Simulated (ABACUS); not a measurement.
## A series of single points on Ac

System: Ac (Fm-3m, 1 atom in the cell).
Method: Kohn-Sham DFT of a periodic cell, PBE, PseudoDojo NC SR 0.4.1 PBE standard, unnamed-code NC actinides, no spin polarisation (ABACUS 3.10.1).

The 6 runs differ only in the geometry, by an even scaling of the cell at fixed fractional positions. The structure derives from an entry of the Crystallography Open Database.

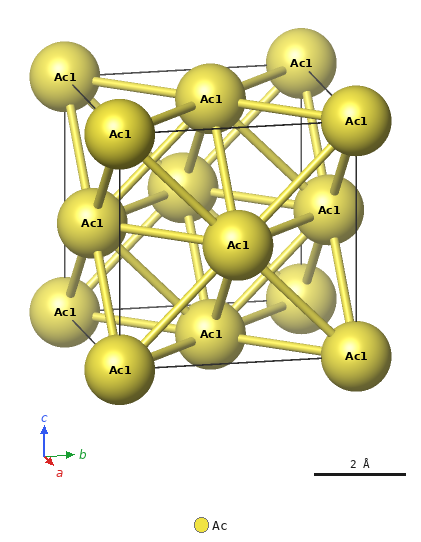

Figure 1. The structure of run 4 (ball-and-stick view of the cell 4 times as large as that of the calculation, set on its symmetry axes, seen slightly off an axis; atoms are numbered from 1 in the order of the input).

### Input file of run 4
```
INPUT_PARAMETERS
suffix              Ac
calculation         scf
basis_type          lcao
pseudo_dir          ./
orbital_dir         ./
symmetry            1
dft_functional      pbe
ecutwfc             100
pseudo_rcut         10
nspin               1
nbands              15
ks_solver           genelpa
smearing_method     fd
smearing_sigma      0.00367493
scf_thr             1e-07
scf_nmax            100
mixing_type         broyden
mixing_beta         0.7
cal_force           1
cal_stress          1
out_mul             1
```

### File STRU of run 4
```
ATOMIC_SPECIES
Ac 227.0277 Ac.upf

NUMERICAL_ORBITAL
Ac_confined-atom_8au_3s2p3d1f.orb

LATTICE_CONSTANT
1.8897261246

LATTICE_VECTORS
0.0000000000 2.6730866052 2.6730866052
2.6730866052 0.0000000000 2.6730866052
2.6730866052 2.6730866052 0.0000000000

ATOMIC_POSITIONS
Direct

Ac
0.0
1
0.0000000000 0.0000000000 0.0000000000 1 1 1
```

### File KPT of run 4
```
K_POINTS
0
Gamma
9 9 9 0 0 0
```

Command:
```bash
OMP_NUM_THREADS=1 mpirun -np 4 abacus > log
```

Run 2 differs from it as follows:
```diff
-0.0000000000 2.6730866052 2.6730866052
-2.6730866052 0.0000000000 2.6730866052
-2.6730866052 2.6730866052 0.0000000000
+0.0000000000 2.6376773153 2.6376773153
+2.6376773153 0.0000000000 2.6376773153
+2.6376773153 2.6376773153 0.0000000000
```

### Results, with one run withheld

```tsv
run	volume per atom (Å³)	free energy per atom, from the lowest run given (meV)	pressure (GPa)
1	35.953	156.29	9.01
2	36.702	?	?
3	37.451	81.26	7.08
4	38.201	50.24	6.20
5	38.950	23.23	5.38
6	39.699	0.00	4.59
```

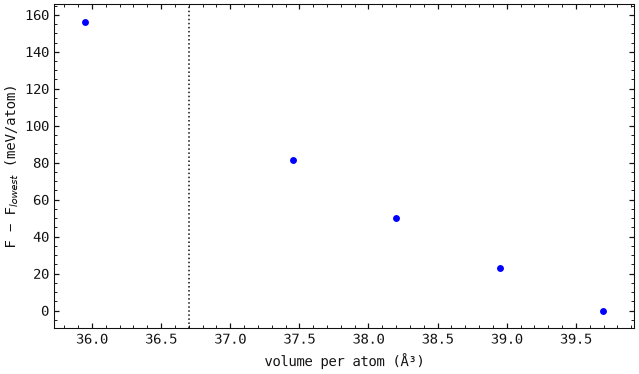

Figure 2. Free energy per atom of the runs given; the dotted line marks run 2.

Fit the runs given and predict run 2.

A cubic polynomial in V^(−2/3) (the Birch–Murnaghan form), fitted to the 5 runs given, misses them by at most 0.01 meV per atom. With x = V^(−2/3) − 0.08845 Å⁻², it reads F = 57.55 + 25779 x + 1.1387e+06 x² − 1.074e+07 x³ (meV per atom). At run 2 it gives 116.51 meV per atom, and the run itself gives 116.40. The slope of the fit gives a pressure −dF/dV of 8.01 GPa there, and the run prints 8.02 GPa. The fit has no minimum inside this range.

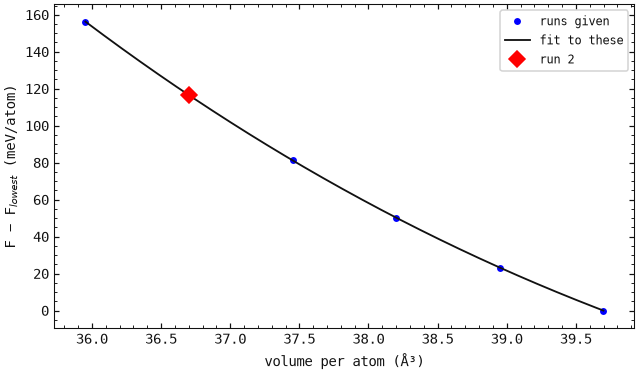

Figure 3. The fit and the withheld run.

### Some lines of the output (run 2)
```
[...]
                          Volume (Bohr^3) = 247.68
                             Volume (A^3) = 36.7024
 E_Fermi        1.2156417866         16.5396550251
 E_Fermi        1.2124301720         16.4959587659
 E_Fermi        1.2116987947         16.4860078674
 E_Fermi        1.2117282674         16.4864088649
 E_Fermi        1.2117289941         16.4864187521
 E_Fermi        1.2117289104         16.4864176123
 E_KS(sigma->0) -310.6539155300      -4226.6633572193
 E_Fermi        1.2117288622         16.4864169571
 final etot is -4226.6696788 eV
 EFERMI = 16.486416957 eV
 TOTAL-PRESSURE: 80.231629 KBAR
 !FINAL_ETOT_IS -4226.6696787808650697 eV
```

Notes: Points of doubt noted for this run: home made orbitals. Spin–orbit coupling is left out, which matters for Ac.

Wall time of the runs: PBE equation of state (5 runs), 2.5 to 2.8 s each; PBE single point, 2.7 s. They ran on 4 MPI ranks of Intel Xeon 6975P-C (Granite Rapids). Each time covers all that its run computed. The hosts were shared with other jobs, which can slow a run.
